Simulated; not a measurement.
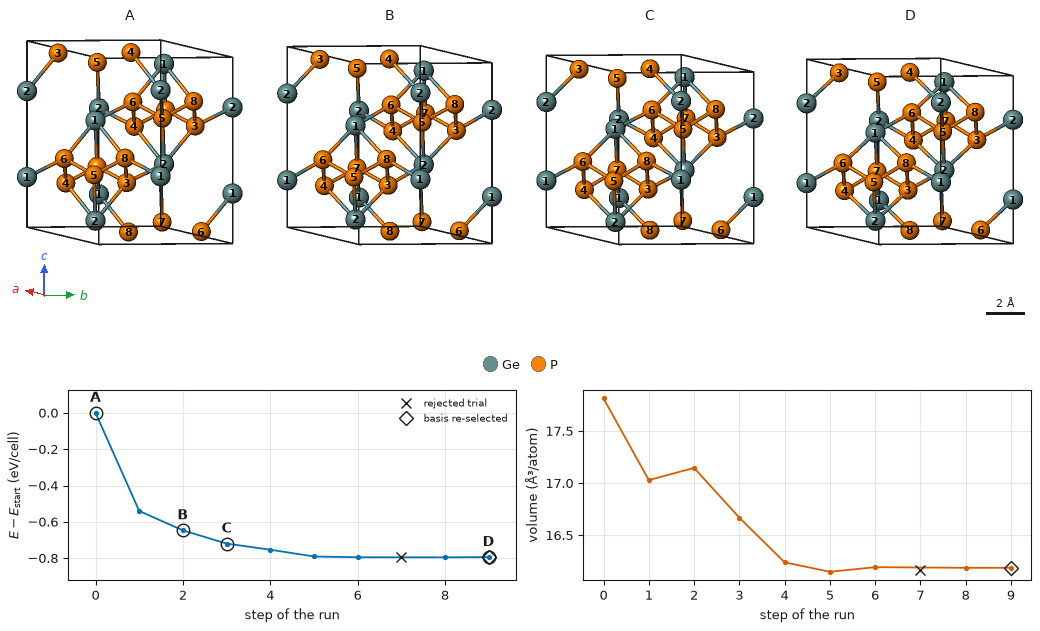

Frames of a relaxation of solid GeP3 (built on the measured structure type), marked on the history of the run. Style: ball-and-stick. Shown: the conventional cell (3 times the calculation's cell), from a free direction. Lengths and directions refer to the drawn axes.

Computed with an electronic-structure code, DFT, PBE-D3(BJ), plane waves, PAW. Set-up: plane-wave cutoff 420 eV; k-point mesh 4 × 4 × 4; occupations fermi dirac; smearing width 0.02 eV; no spin polarisation; cell and atoms relaxed; force threshold 0.005 eV/Å.

Describe the path.

The energy falls by 0.794 eV per cell of the calculation in 7 accepted moves (9 points after the start). The largest force component goes from 1.5 to 0.00095 eV/Å. Pressure: 4.25 GPa at the start and −0.01 GPa at the end. The line search rejected the trial step at point 7 of the run, counted from 0. The SCF was repeated once at an unchanged geometry on a basis and grid sized afresh for the cell, which shifted the energy by 1.4 meV per cell of the calculation at most. The largest moves relative to the cell, 0.15 Å, are those of P3, P4, P5, P6, P7 and P8. P6 goes along [1 −1 2]. Largest moves by element: P 0.15 Å, Ge 0.06 Å. The drawn cell changes as follows: a = b 7.050 → 7.080 Å (+0.4 %), c 9.932 → 8.950 Å (−9.9 %); the volume changes by −9.1 %. Near-neighbour distances that change, for instance: P3–P7 3.189 → 2.816 Å, Ge1–P6 2.847 → 2.616 Å, P3–P7 (another image) 2.114 → 2.259 Å, Ge1–P6 (another image) 2.498 → 2.476 Å. Bond angles that change, for instance: P3–P7–P4 98.7° → 95.6°, Ge1–P7–P3 99.6° → 96.7°, P6–Ge1–P7 100.5° → 97.8°. The space group stays R-3m (No. 166). Energy changes below include the shifts from bases selected anew. From step 0 to 2: P atoms move most (0.11 Å), volume −3.7 %, energy −0.647 eV per cell of the calculation. From step 2 to 3: Ge atoms move most (0.10 Å), volume −2.8 %, energy −72.8 meV per cell of the calculation. From step 3 to 9: Ge atoms move most (0.08 Å), volume −2.9 %, energy −74.4 meV per cell of the calculation.

```tsv
step	E − E(0), meV/atom	largest force component, eV/Å	pressure, GPa	volume, Å³/atom	note
0	0.00	1.5193	4.25	17.813	
1	-67.51	0.4400	2.46	17.029	
2	-80.87	0.3039	-0.47	17.147	
3	-89.97	0.4318	-2.36	16.669	
4	-94.18	0.3964	-1.13	16.241	
5	-98.85	0.1235	-0.03	16.150	
6	-99.37	0.0380	-0.18	16.194	
7	-99.29	0.0549	0.32	16.168	rejected
8	-99.44	0.0009	-0.01	16.188	
9	-99.27	0.0010	-0.01	16.188	same geometry, new basis
```

The PBE-D3(BJ) relaxation behind this (8 atoms in its input) took 15 s of wall time on 2 threads of AMD EPYC 7R13 (Zen 3), with a peak memory of 0.57 GiB. Launch command: `dft run input.yaml --threads 2 --pin off --max-ram 18432MiB --backend cpu --events-out ev --progress --plain --runs-dir out`. The host was shared with other jobs. The program was a development build.
